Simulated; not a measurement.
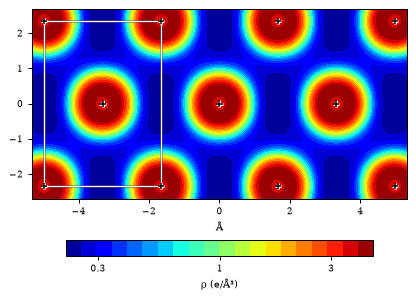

The valence electron density on a plane through atoms (crosses mark nuclei in the plane).

Computed with DFT PBE, scalar-relativistic, plane waves, PAW.

Candidates:
A. In2Se3, a = 4.01 Å, b = 4.01 Å, c = 10.59 Å, α = 89.97°, β = 89.97°, γ = 120.00°. Space group C2/m; a cell that goes back to a database of computed crystals (as listed there, or changed since), not necessarily the ambient phase.
B. HfBe5, a = 4.53 Å, b = 4.53 Å, c = 3.44 Å, α = 90.00°, β = 90.00°, γ = 120.00°. Space group P6/mmm; a cell that goes back to a database of computed crystals (as listed there, or changed since), not necessarily the ambient phase; started from the database_191 prototype, which need not be the ambient phase.
C. Ta, a = 3.32 Å, b = 3.32 Å, c = 3.32 Å, α = 90.00°, β = 90.00°, γ = 90.00°. Space group Im-3m; a cell that goes back to a database of computed crystals (as listed there, or changed since), not necessarily the ambient phase; computed without spin polarisation.

> Which system is this?

Candidate C: Ta on the (011̄) plane of the conventional cell, which holds Ta. Ta–Ta (2.87 Å): the density is about 0.3 e/Å³ at the midpoint.

Run times: 3 timed runs behind this (PBE cell relaxation) took 6.6 s to 2.5 min of wall time each, on one thread of various AMD EPYC and Intel Xeon processors. Launch command: `dft run input.yaml --threads 1 --pin off --max-ram 2560MiB --backend cpu --events-out ev --progress --plain --runs-dir out`. The hosts were shared, and the program was a development build.
